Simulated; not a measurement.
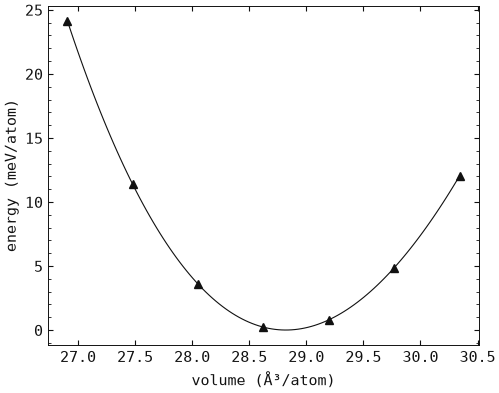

The picture above shows the energy against volume for GaSb, space group F-43m (No. 216).

Structure:
```
Sb Ga
1.0
     0.00000    3.05900    3.05900
     3.05900    0.00000    3.05900
     3.05900    3.05900    0.00000
Sb Ga
1 1
Direct
  0.75000 0.75000 0.75000
  0.00000 0.00000 0.00000
```

Computed with an electronic-structure code: plane-wave DFT, no spin polarisation; energies at scaled volumes of the given cell, shape and fractions fixed, counted from the fit's minimum, third-order Birch-Murnaghan fit. Level: r2SCAN.

```
       setting        value
        k mesh        8×8×8
   occupations  Fermi–Dirac
smearing width      0.05 eV
    potentials   built-in PAW
   wave cutoff       500 eV
density cutoff      2000 eV
```

This calculation gives: equilibrium volume 28.82 Å³/atom and bulk modulus 53.1 GPa.

Now the level changes from r2SCAN to PBE. The second calculation uses wave cutoff 420.0 eV. What happens?

The equilibrium volume rises from 28.82 to 30.01 Å³/atom (+4.1 %) and the bulk modulus falls from 53.1 to 44.3 GPa (−17 %).

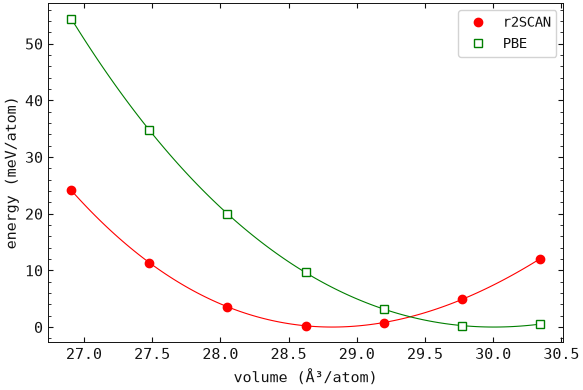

The two results together.

V0 and the bulk modulus come from third-order Birch–Murnaghan fits.

Wall times with 2 atoms in the input: PBE single point (7 runs), 1.5 to 2 s each; r2SCAN single point (7 runs), 3.9 to 5.7 s each; PBE equation of state, 12 s; r2SCAN equation of state, 31 s. They ran on 2 threads of Arm Neoverse V2. Each time covers all that its run computed. The hosts were shared, so the times are rough. The program was a development build.
